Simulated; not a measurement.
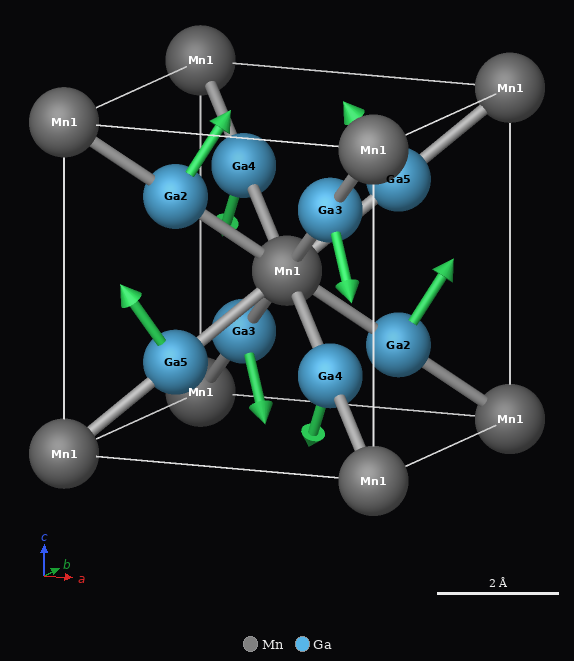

The lowest optical mode of a crystal of MnGa4, space group Im-3m (No. 229), at the zone centre. The green arrows give the relative displacements of the atoms. The picture is a ball-and-stick view of the conventional cell (2 times the calculation's cell), seen slightly off an axis. Lengths and directions refer to the drawn axes.

Method: DFT PBE, scalar-relativistic, plane waves, PAW.

Input file:
```yaml
crystal:
  lattice:
    - [-2.7988545152, 2.7988545152, 2.7988545152]
    - [2.7988545152, -2.7988545152, 2.7988545152]
    - [2.7988545152, 2.7988545152, -2.7988545152]
  atoms:
    - { symbol: Mn, position: [0.0, 0.0, 0.0], spin: 0.74 }
    - { symbol: Ga, position: [0.0, 0.0, 0.5] }
    - { symbol: Ga, position: [0.0, 0.5, 0.0] }
    - { symbol: Ga, position: [0.5, 0.0, 0.0] }
    - { symbol: Ga, position: [0.5, 0.5, 0.5] }
basis:
  ecutwfc: 420
kpoints:
  mp_grid: { grid: [10, 10, 10] }
hamiltonian:
  xc: pbe
scf:
  occupations: { method: gaussian, width: 0.2 }
output:
  eigenvalues: true
  populations: true
magnetization:
  spin_polarized: true
phonons:
  method: dfpt
  eigenvectors: true
```

Run as
```bash
dft run input.yaml --threads 1 --pin off --max-ram 2560MiB --backend cpu --events-out ev --progress --plain --runs-dir out
```

The frequencies depend somewhat on the k-mesh and the smearing.

Is this crystal at a minimum with respect to the drawn distortion?

Answer. Yes: this softest mode has a real frequency, and so have all others here. That speaks for this wave vector alone: the rest of the zone isn't judged here. This is the E_u mode (doubly degenerate; one member of the set is drawn) at 6.5 meV, the lowest optical level, silent by symmetry (neither infrared- nor Raman-active). The Mn atoms stay at rest; atoms of one kind move against one another, with no net shift of their sublattice.

The PBE phonon run behind this needed 5.8 min of wall time on one thread of AMD EPYC 9R45 (Zen 5), with a peak memory of 2.4 GiB. The host was shared, and the program was a development build.
